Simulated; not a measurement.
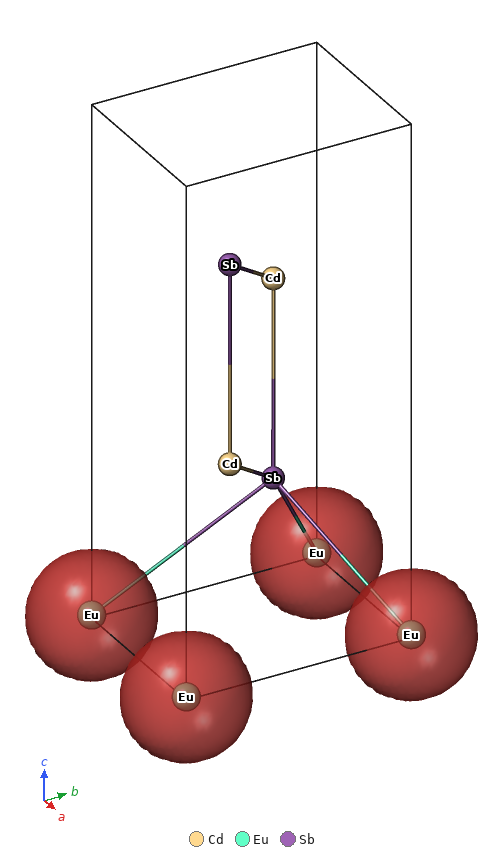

Figure. EuCd2Sb2. Isosurfaces of the spin density at +0.15 (red) and −0.15 e/Å³ (blue), seen slightly off an axis. Sticks mark near contacts.

Space group P3m1; a cell that goes back to a database of computed crystals (as listed there, or changed since), not necessarily the ambient phase; started from the EuCd2Sb2 prototype, which need not be the ambient phase; changed on purpose from its base cell (atom 3 (Eu) moved 0.05 A along z); Hubbard U of 6 eV on Eu f only; spin-polarised.

Method: DFT PBE+U, scalar-relativistic, plane waves, PAW.

> Which atoms carry the moments, and with what signs?

The largest spin moments sit on Eu: +6.9 μB in one cell of 5 atoms: parallel main moments, as the calculation's own cell holds one site of this kind. The cell of the calculation (5 atoms) carries 7.0 μB of net spin moment. Only one sign reaches the isovalue.

The PBE+U single point behind this (5 atoms in its input) needed 19 s on 4 threads of Arm Neoverse V2, with a peak memory of 0.79 GiB. The host was shared, and the program was a development build.
